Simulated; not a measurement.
A series of calculations on Si

Part 1: Relaxation

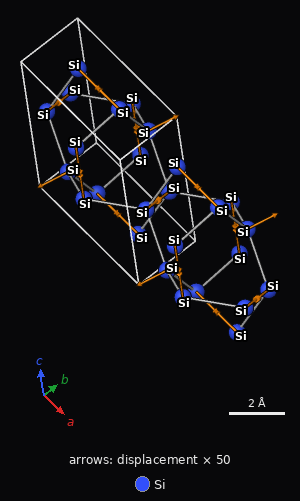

This is a relaxation of solid Si (set up in Ia-3). The starting structure is drawn; orange arrows show the displacements (the part carried along by the change of the cell is left out), magnified 50 times.

The picture is a ball-and-stick view of the cell of the calculation, repeated 2 × 1 × 1 with one cell outlined, seen slightly off an axis.

Level of theory: DFT r2SCAN, scalar-relativistic, plane waves, PAW. (plane-wave cutoff 500 eV; k-point mesh 8 × 8 × 8; occupations gaussian; smearing width 0.1 eV; no spin polarisation; cell and atoms relaxed; force threshold 0.005 eV/Å; at most 80 steps)

Q: What happened in the run?

A: Over 4 accepted moves (5 points after the start) the energy falls by 5.1 meV per atom. Largest force component: 0.21 eV/Å at the start, 0.0004 eV/Å at the end. Pressure: 0.16 GPa at the start and 0.02 GPa at the end. At 1 point the geometry stayed and the basis and grid were re-selected for the new cell (energy shift of less than 0.05 meV per atom at most each time). The largest moves relative to the cell, 0.026 Å, are those of Si atoms. The drawn cell changes as follows: a = b = c 5.735 → 5.757 Å (+0.4 %); the volume changes by +1.2 %. Some distances before and after: Si–Si 2.363 → 2.319 Å, Si–Si 2.377 → 2.394 Å. The space group stays Ia-3 (No. 206). Cost: 12 s on 4 threads of Intel(R) Xeon(R) 6975P-C (Granite Rapids), with other jobs on the host, peak memory 0.97 GiB.

Part 2: Relaxation

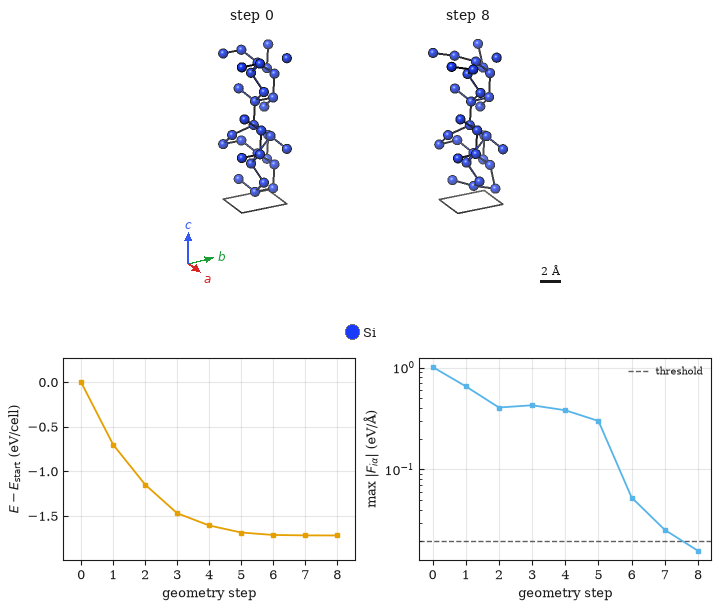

First and last geometry of a relaxation of a slab of composition Si (cut from the Ia-3 phase), with the history of the run. A ball-and-stick model of the cell of the calculation, outlined in the plane, without the vacuum (origin shifted), seen slightly off an axis.

Case: (1 1 0) slab, atoms relaxed. The slab is the (1 1 0) face of Si.

The calculation used DFT r2SCAN, scalar-relativistic, plane waves, PAW.

The input:
```yaml
crystal:
  lattice:
    - [5.7566692583, 0.0, 0.0]
    - [-1.9188897528, 5.4274398261, 0.0]
    - [0.0, 0.0, 29.1009023008]
  atoms:
    - { symbol: Si, position: [0.25, 0.9513996519, 0.2577239675] }
    - { symbol: Si, position: [0.25, 0.5486003481, 0.2577239675] }
    - { symbol: Si, position: [0.8506998259, 0.3506998259, 0.2902535066] }
    - { symbol: Si, position: [0.6006998259, 0.6006998259, 0.305953106] }
    - { symbol: Si, position: [0.2013996519, 0.0, 0.338482645] }
    - { symbol: Si, position: [0.7986003481, 0.0, 0.338482645] }
    - { symbol: Si, position: [0.3993001741, 0.3993001741, 0.3710121841] }
    - { symbol: Si, position: [0.1493001741, 0.6493001741, 0.3867117834] }
    - { symbol: Si, position: [0.75, 0.4513996519, 0.4192413225] }
    - { symbol: Si, position: [0.75, 0.0486003481, 0.4192413225] }
    - { symbol: Si, position: [0.3506998259, 0.8506998259, 0.4517708616] }
    - { symbol: Si, position: [0.1006998259, 0.1006998259, 0.4674704609] }
    - { symbol: Si, position: [0.7013996519, 0.5, 0.5] }
    - { symbol: Si, position: [0.2986003481, 0.5, 0.5] }
    - { symbol: Si, position: [0.8993001741, 0.8993001741, 0.5325295391] }
    - { symbol: Si, position: [0.6493001741, 0.1493001741, 0.5482291384] }
    - { symbol: Si, position: [0.25, 0.9513996519, 0.5807586775] }
    - { symbol: Si, position: [0.25, 0.5486003481, 0.5807586775] }
    - { symbol: Si, position: [0.8506998259, 0.3506998259, 0.6132882166] }
    - { symbol: Si, position: [0.6006998259, 0.6006998259, 0.6289878159] }
    - { symbol: Si, position: [0.2013996519, 0.0, 0.661517355] }
    - { symbol: Si, position: [0.7986003481, 0.0, 0.661517355] }
    - { symbol: Si, position: [0.3993001741, 0.3993001741, 0.694046894] }
    - { symbol: Si, position: [0.1493001741, 0.6493001741, 0.7097464934] }
    - { symbol: Si, position: [0.75, 0.4513996519, 0.7422760325] }
    - { symbol: Si, position: [0.75, 0.0486003481, 0.7422760325] }
basis:
  ecutwfc: 500
kpoints:
  mp_grid: { grid: [7, 7, 1] }
hamiltonian:
  xc: r2scan
scf:
  occupations: { method: gaussian, width: 0.1 }
output:
  forces: true
  eigenvalues: true
relax:
  adjacent_minimum: "off"
  f_tol: 0.02
  max_steps: 60
efield:
  axis: 3
  dipole_correction: true
  ramp_width: 0.04
```

Command:
```bash
dft run input.yaml --threads 4 --pin off --max-ram 10240MiB --backend cpu --events-out ev --progress --plain --runs-dir out
```

Q: What do the curves and the structures tell?

A: It converged. After 8 geometry steps the energy has fallen by 1.718 eV per cell of the calculation. The largest force component goes from 1 to 0.016 eV/Å. The largest moves relative to the layer's centre, 0.76 Å, are those of Si2 and Si25. Si2 goes at 51° to the normal (+c side). The cell doesn't change. Among the contacts that change: Si1–Si3 3.583 → 2.718 Å, Si22–Si25 3.583 → 2.793 Å, Si1–Si2 2.319 → 2.398 Å, Si24–Si25 2.394 → 2.472 Å. Bond angles that change, for instance: Si24–Si25–Si26 99.0° → 128.2°, Si22–Si26–Si25 99.0° → 70.4°, Si23–Si24–Si25 117.6° → 99.9°.

```
step  E − E(0), meV/atom  largest force component, eV/Å
   0                0.00                         1.0138
   1              -26.88                         0.6547
   2              -44.13                         0.4054
   3              -56.48                         0.4263
   4              -61.76                         0.3811
   5              -64.80                         0.2991
   6              -65.86                         0.0530
   7              -66.04                         0.0255
   8              -66.07                         0.0159
```

Part 3: A change

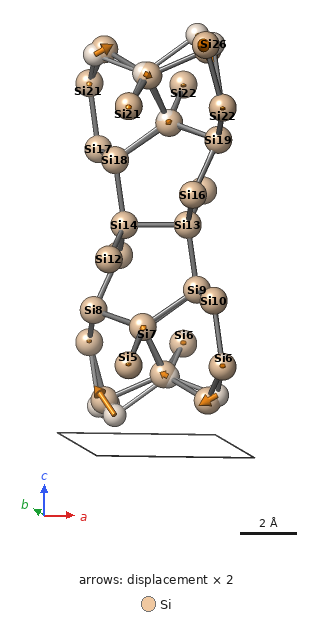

A (1 1 0) slab of Si as cut from the relaxed bulk, drawn pale, and a changed version of it, drawn solid. The orange arrows show how the atoms are displaced, magnified 2 times. The picture is a ball-and-stick view of the cell of the calculation, outlined in the plane, without the vacuum, seen slightly off an axis.

Computed with DFT r2SCAN, scalar-relativistic, plane waves, PAW. (plane-wave cutoff 500 eV; occupations gaussian; smearing width 0.1 eV; no spin polarisation) The k-mesh is chosen for each cell (7×7×8, 7×7×1).

Question: What was done to the structure, and with what result?

Answer: The atoms of the slab are relaxed at the bulk's in-plane cell. The surface energy (mean of the two faces) falls from 1.86 to 1.41 J/m². The top spacing, between the Si2 and Si planes, goes from 0.95 to 0.55 Å (−42.4 %), the bottom one (Si2 to Si) from 0.95 to 0.55 Å (−42.4 %). The top plane rumples by 0.53 Å. The work function of the top face goes from 4.84 to 4.69 eV. The cell doesn't change. The largest moves relative to the layer's centre, 0.76 Å, are those of Si atoms. Near-neighbour distances before and after: Si–Si 2.319 → 2.314 to 2.398 Å, Si–Si 2.394 → 2.378 to 2.472 Å.
